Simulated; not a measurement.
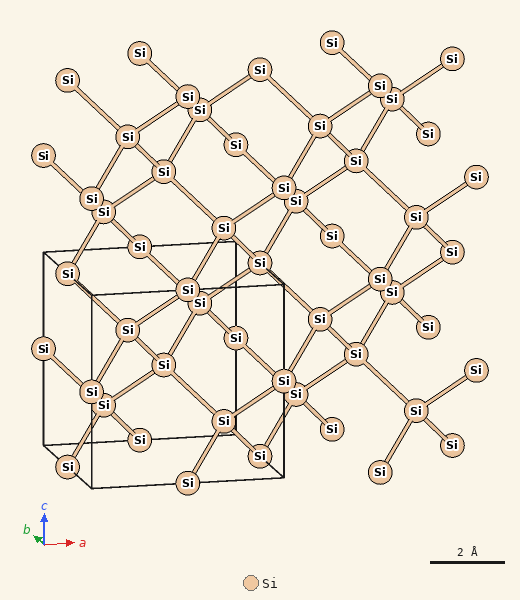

The starting point is a symmetric starting cell of Si. Style: ball-and-stick. Shown: the conventional cell (4 times the calculation's cell), repeated 2 × 1 × 2 with one cell outlined, slightly off an axis. Lengths and directions refer to the drawn axes.

The calculation used DFT PBEsol, scalar-relativistic, plane waves, PAW. (plane-wave cutoff 420 eV; k-point mesh 10 × 10 × 10; occupations gaussian; smearing width 0.02 eV; no spin polarisation)

Now this is done to it. All lengths are scaled by −1.5 % (volume −4.5 %), the atoms keeping their fractional coordinates. No relaxation follows. The starting cell wasn't computed here and needn't be at equilibrium, so the pressure needn't be due to the change alone.

Question: Predict the response.

Answer: Among the bonded contacts that change: Si–Si 2.352 → 2.316 Å. The space group stays Fd-3m (No. 227). The pressure is 5.0 GPa (not all of it need come from the change, since the unchanged cell can be under pressure at this level too). All forces vanish by symmetry.

Drawn alike, the variant:

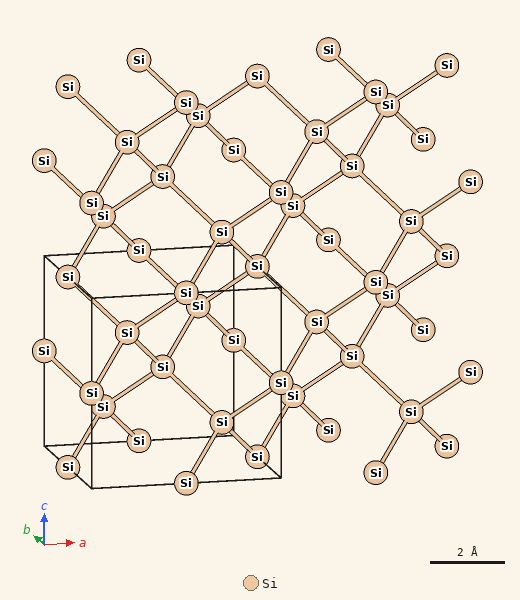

The PBEsol single point behind this (2 atoms in its input) needed 1.3 s (wall time) on one thread (processor not recorded). The program was a development build.
